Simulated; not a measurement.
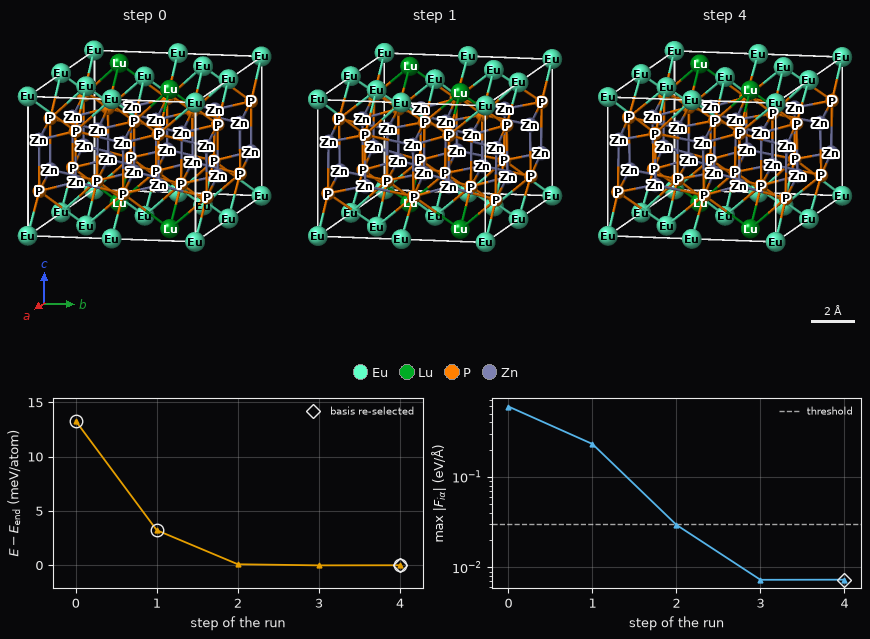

Frames of a relaxation of a crystal of Eu₃LuZn₈P₈ (set up in P1), marked on the history of the run. Style: ball-and-stick. Shown: the larger cell on standard axes (2 times the calculation's cell), slightly off an axis.

The calculation used DFT PBE, scalar-relativistic, plane waves, PAW. (plane-wave cutoff 420 eV; k-point mesh 4 × 3 × 3; occupations gaussian; smearing width 0.05 eV; collinear spin; cell and atoms relaxed; force threshold 0.03 eV/Å; at most 45 steps)

> Describe the path.

After 3 accepted moves (4 points after the start) the energy has fallen by 13.3 meV per atom. Largest force component: 0.6 eV/Å at the start, 0.0073 eV/Å at the end. Pressure: 0.20 GPa at the start and −0.04 GPa at the end. At 1 point the geometry stayed and the basis and grid were re-selected for the new cell (energy shift of less than 0.05 meV per atom at most each time). A Zn atom moves most relative to the cell: 0.12 Å roughly along −c. By element the largest moves are Zn 0.12 Å, P 0.11 Å, Eu 0.04 Å, Lu 0.03 Å. Cell: a 14.160 → 14.185 Å (+0.2 %), b 8.175 → 8.189 Å (+0.2 %), c 6.715 → 6.688 Å (−0.4 %). Volume −0.1 %. Near-neighbour distances that change, for instance: Lu–P 3.001 → 2.872 Å, Lu–P 2.971 → 2.872 Å, P–Zn 2.425 → 2.521 Å, P–Zn 2.419 → 2.507 Å. Bond angles that change, for instance: P–Eu–P 93.9° → 89.1°, P–Eu–P 86.1° → 90.9°, P–Eu–P 93.4° → 89.1°. Energy changes below include the shifts from bases selected anew. From step 0 to 1: Zn atoms move most (0.12 Å), volume −1.6 %, energy −10.1 meV per atom. From step 1 to 4: an Eu atom moves most (0.04 Å), volume +1.5 %, energy −3.2 meV per atom.

Limits of the set-up: 4f states are treated without a Hubbard U.

Time and hardware: the PBE cell relaxation behind this (20 atoms in its input) needed 8.6 min (wall time) on 8 threads of Arm Neoverse V1, with a peak memory of 3.2 GiB. Command: `dft run input.yaml --threads 8 --pin off --max-ram 14336MiB --backend cpu --events-out ev --progress --plain --runs-dir out`. The host was shared, so the time is rough. The program was a development build.
